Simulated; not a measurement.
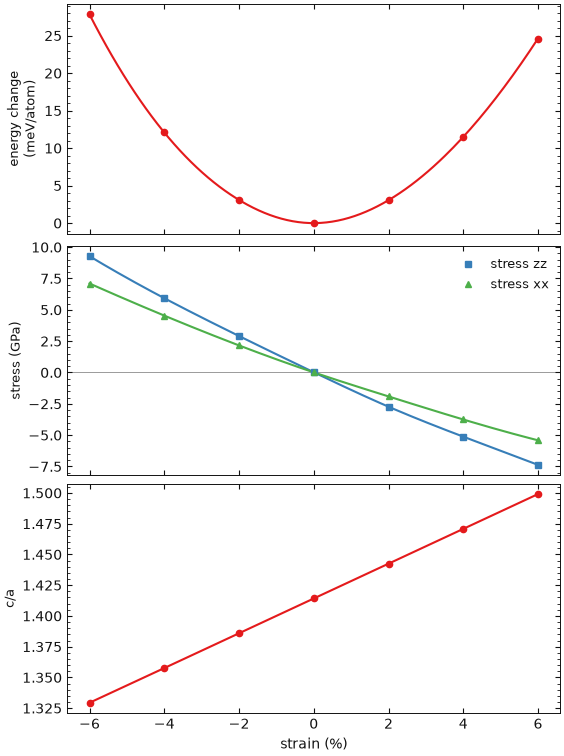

The figure shows the energy change, stress zz, c/a and stress xx against strain for Ti, space group Fm-3m (No. 225).

Cell as given: a = 2.868 Å, b = 2.868 Å, c = 4.056 Å, α = 90.00°, β = 90.00°, γ = 90.00°; 2 atoms.

Calculation: energy, stress and cell of a relaxed crystal along a series of strains, atoms and what the cell freedom names relaxed within the symmetry; stress is positive in compression; plane waves with PAW datasets, Γ-centred k mesh; energies extrapolated to zero smearing. Level: PBEsol, no spin polarisation.

- wave cutoff: 420 eV
- k mesh: 18×18×14
- occupations: Gaussian
- smearing width: 0.1 eV
- strain kind: stretch along c with a and b held
- cell freedom: cell held, only c stretched

The stress yy equals the stress xx.

Q: Is the starting structure at a minimum along this coordinate?

A: Yes: the energy rises on both sides of the starting structure, which is therefore a minimum along this path.

Q: What does the stress zz do across the range?

A: It falls from 9.28 GPa at strain −6 % to −7.37 GPa at 6 %, and changes sign near 0 %.

Q: How does the c/a vary with strain?

A: It rises from 1.3294 at strain −6 % to 1.4991 at 6 %.

Timing: 7 timed runs behind this (PBEsol single point; inputs of 2 atoms) took 4.1 to 12 s of wall time each (median 9.9 s), on one thread of AMD EPYC 9R45 (Zen 5) or Arm Neoverse V2. Launch command: `dft run input.yaml --threads 1 --pin off --max-ram 2560MiB --backend cpu --events-out ev --progress --plain --runs-dir out`. The hosts were shared, and the program was a development build.
